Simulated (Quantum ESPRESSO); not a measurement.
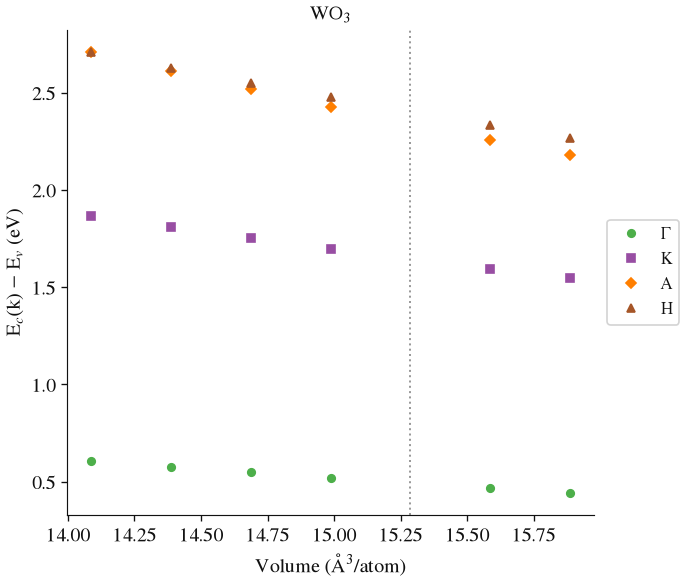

Lowest conduction level at each named k point, counted from the valence-band top at A. One run is left out (dotted line).

System: WO3, space group P6/mmm, 12 atoms in the cell. The cell is scaled at fixed shape and fractional positions. At 14.99 Å³/atom, a = 7.298 Å, c = 3.899 Å (hexagonal axes). Level of theory: LDA, GBRV 1.5 LDA, no spin polarisation, no spin-orbit coupling, 3×3×6 k mesh, 762 eV cutoff; code Quantum ESPRESSO 7.5.

| volume | Γ (eV) | K (eV) | A (eV) | H (eV) | pressure (GPa) |
| --- | --- | --- | --- | --- | --- |
| 14.09 Å³/atom | 0.60 | 1.87 | 2.71 | 2.71 | 12.1 |
| 14.39 Å³/atom | 0.58 | 1.81 | 2.61 | 2.63 | 6.3 |
| 14.69 Å³/atom | 0.55 | 1.75 | 2.52 | 2.55 | 1.0 |
| 14.99 Å³/atom | 0.52 | 1.70 | 2.43 | 2.48 | −3.6 |
| 15.59 Å³/atom | 0.47 | 1.59 | 2.26 | 2.33 | −11.5 |
| 15.89 Å³/atom | 0.44 | 1.55 | 2.18 | 2.27 | −14.8 |

Estimate the values at 15.29 Å³/atom.

Fits through the other points against the logarithm of the volume give 0.49 eV at Γ, 1.65 eV at K, 2.34 eV at A and 2.41 eV at H (straight lines). The run itself gives 0.49, 1.65, 2.34 and 2.40 eV, within 0.01 eV of the estimates.

Spin-orbit coupling is left out, which matters for W. LDA, GGA and most meta-GGA functionals understate gaps. The usual form of WO3 is monoclinic. A mesh with an odd division misses points of the zone boundary, where a smaller gap can lie.

Cost: 7 timed runs behind this (LDA single point; inputs of 12 atoms) needed 1.8 to 2 min of wall time each (median 1.9 min), on 2 MPI ranks of Intel Xeon 6975P-C (Granite Rapids). Launch command: `OMP_NUM_THREADS=1 mpirun -n 2 pw.x -nk 2 -in pw.in > pw.out`. The hosts were shared with other jobs.
